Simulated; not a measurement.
System: Si.

The calculation's input:

```
crystal:
  lattice:
    - [0.0, -1.9005204428, -1.9005204428]
    - [-1.9005204428, 0.0, -1.9005204428]
    - [1.9005204428, 1.9005204428, -3.8010408856]
  atoms:
    - { symbol: Si, position: [0.5091238803, 0.5091238803, 0.4726593206] }
    - { symbol: Si, position: [-0.0091238803, -0.0091238803, 0.0273406794] }
basis:
  ecutwfc: 420
kpoints:
  mp_grid: { grid: [24, 24, 26] }
hamiltonian:
  xc: pbe
  dispersion: d3bj
scf:
  occupations: { method: gaussian, width: 0.15 }
output:
  forces: true
  stress: true
  eigenvalues: true
  write_density: true
  write_potential: true
  elf: true
  volumetric_format: npy
```

Launched as:

```sh
dft run input.yaml --threads 2 --pin off --max-ram 5120MiB --backend cpu --events-out ev --progress --plain --runs-dir out
```

Below, planes, directions and counts refer to the conventional cell (a = 2.69 Å, b = 2.69 Å, c = 13.17 Å, α = 90.00°, β = 90.00°, γ = 120.00°).

Space group R-3m (the run itself found C2/m); a cell that goes back to a database of computed crystals (as listed there, or changed since), not necessarily the ambient phase; not relaxed (largest force 1.3 eV/Å); computed pressure about 3 GPa in this cell.

Theory: DFT PBE+D3(BJ), scalar-relativistic, plane waves, PAW.

> Predict the valence pseudo-density and electron localisation function between the atoms.

Si–Si (2.50 Å): the density is about 0.39 e/Å³ at the midpoint; the ELF peaks at about 0.70 between the atoms.

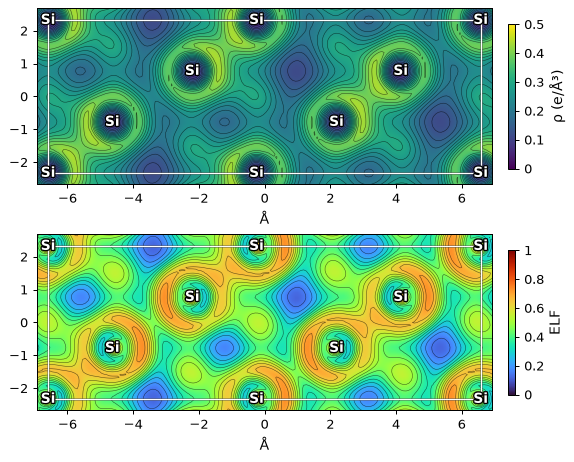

Computed valence pseudo-density and electron localisation function on the (110) plane of the conventional cell, in this order. 

The density is the valence pseudo-density of a PAW calculation; it isn't the true density close to the nuclei.

Run time: the PBE+D3(BJ) single point behind this (2 atoms in its input) took 31 s (wall time) on 2 threads of Intel Xeon at 2.7 GHz, with a peak memory of 1.2 GiB. The host was shared, and the program was a development build.
